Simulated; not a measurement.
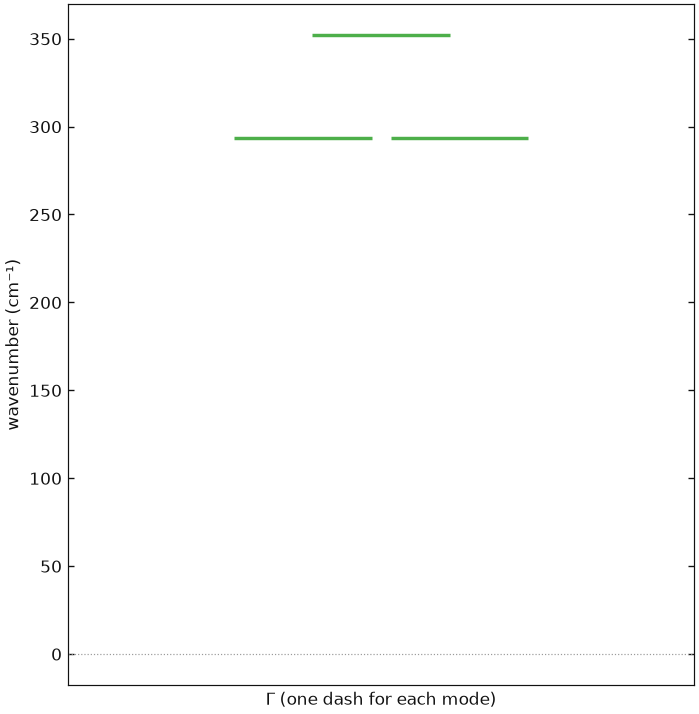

The figure shows the zone-centre optical phonon frequencies (the three acoustic modes are left out) for TiAl, space group P4/mmm (No. 123).

Starting cell:
```
Ti Al
1.0
     2.74928    0.00000    0.00000
     0.00000    2.74928    0.00000
     0.00000    0.00000    3.96157
Ti Al
1 1
Cartesian
  0.0000 0.0000 0.0000
  1.3746 1.3746 1.9808
```

Computed with an electronic-structure code: harmonic phonon frequencies at the zone centre with atoms at rest in the given cell, without the long-range term of polar modes, the three translations left out, imaginary frequencies are negative; plane waves with PAW datasets, Γ-centred k mesh. Level: PBE, no spin polarisation.

- wave cutoff: 420 eV
- k mesh: 16×16×10
- occupations: Fermi–Dirac
- smearing width: 0.15 eV
- pressure: 11 GPa
- phonon method: linear response

This calculation gives: highest mode 352.0 cm⁻¹ and lowest optical mode 293.2 cm⁻¹.

Now the cell is expanded by 10.9 % in volume, to 16.60 Å³/atom, with its shape relaxed. The second calculation uses k mesh 14×14×10. Predict the effect.

The highest mode falls from 352.0 to 290.8 cm⁻¹ (−17 %) and the lowest optical mode falls from 293.2 to 252.4 cm⁻¹ (−14 %). The shift of the highest mode amounts to a Grüneisen parameter of 1.85.

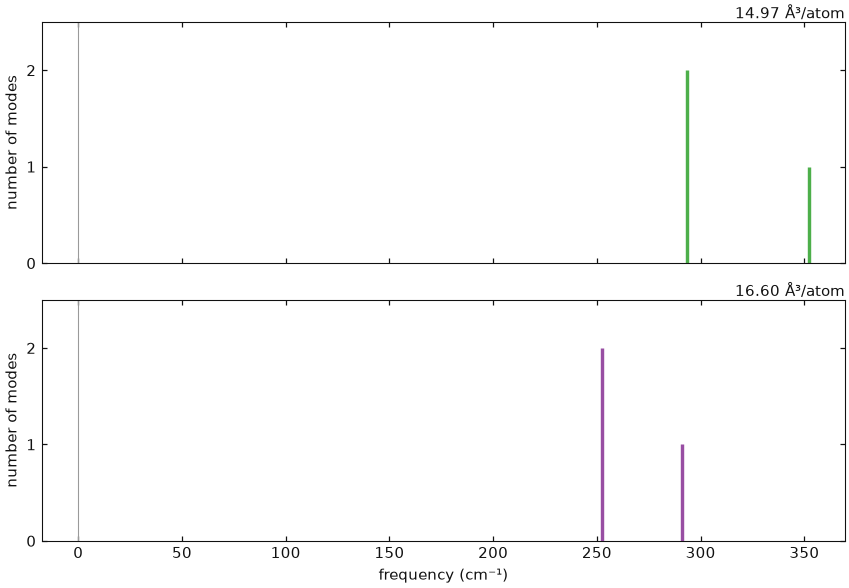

The two results together.

For both, limits of the calculation: metal sensitive to the k mesh.

Run times: of two timed runs behind this (PBE phonon), the shorter needed 59 s of wall time and the longer 68 s, on one thread of AMD EPYC 7R43 (Zen 3). Launch command: `dft run input.yaml --threads 1 --pin off --max-ram 3072MiB --backend cpu --events-out ev --progress --plain --runs-dir out`. The hosts were shared, so the times are rough. The program was a development build.
